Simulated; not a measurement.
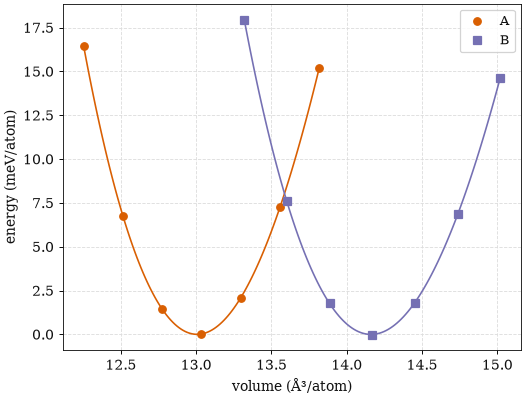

The figure compares two calculations of the energy against volume, each curve from its own zero. The first is for CdF₂, space group Fm-3m (No. 225).

The cell holds 3 atoms.

Computed with an electronic-structure code: plane-wave DFT, no spin polarisation; energies at scaled volumes of the given cell, shape and fractions fixed, counted from the fit's minimum, third-order Birch-Murnaghan fit. Level: PBEsol.

```
       setting        value
        k mesh        9×9×9
   occupations  Fermi–Dirac
smearing width      0.05 eV
    potentials   built-in PAW
   wave cutoff       420 eV
density cutoff      1680 eV
```

In the second, Cd is replaced by Hg on all its sites, which gives HgF₂ in the same structure. The second calculation uses k mesh 8×8×8.

Question: Which of A and B is the second calculation, and what did the change do?

Answer: B. The equilibrium volume rises from 13.01 to 14.16 Å³/atom (+8.8 %) and the bulk modulus falls from 108 to 102 GPa (−5.6 %).

For HgF₂, limits of the calculation: spin-orbit coupling left out, heavy elements.

V0 and the bulk modulus come from third-order Birch–Murnaghan fits.

Of two timed runs behind this (PBEsol equation of state; inputs of 3 atoms), the shorter took 3 s of wall time and the longer 13 s, on 2 threads of AMD EPYC 9R45 (Zen 5) or Arm Neoverse N1. The hosts were shared with other jobs. The program was a development build.
